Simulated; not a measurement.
Given this structure:

```
Ag Cl O
1.0
     4.97600    0.00000    0.00000
     0.00000    4.97600    0.00000
     0.00000    0.00000    6.74600
Ag Cl O
2 2 8
Cartesian
  0.0000 0.0000 3.3730
  2.4880 2.4880 0.0000
  0.0000 0.0000 0.0000
  2.4880 2.4880 3.3730
  0.8225 0.8225 0.8493
  3.3105 1.6655 2.5237
  1.6655 1.6655 4.2223
  1.6655 3.3105 2.5237
  3.3105 3.3105 4.2223
  0.8225 4.1535 5.8967
  4.1535 4.1535 0.8493
  4.1535 0.8225 5.8967
```

> What crystal do these data define?

It has the composition AgClO$_{4}$. Space group: I-42m (No. 121). Lattice: body-centred tetragonal. The cell comprises 2 formula units: 2 Ag, 2 Cl, 8 O. Neighbours within bonding distance: Ag 4, Cl 4 and O 2.

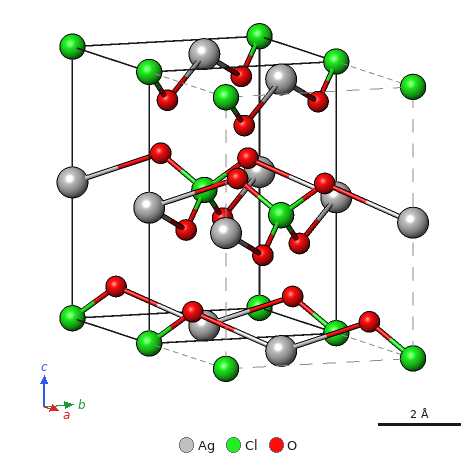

The structure above is drawn in ball-and-stick style and viewed slightly off an axis. One conventional unit cell is drawn solid; the view covers 2×1×1 cells.

It goes back to a structure as deposited in the Crystallography Open Database. Earlier steps of the study may have refined or changed the cell and positions. It went into a calculation with the program.

Cost: the run behind this (6 atoms in its input) took 2.2 min of wall time on 2 threads of Intel Xeon 6975P-C (Granite Rapids), with a peak memory of 1.2 GiB. The host was shared with other jobs. The program was a development build.
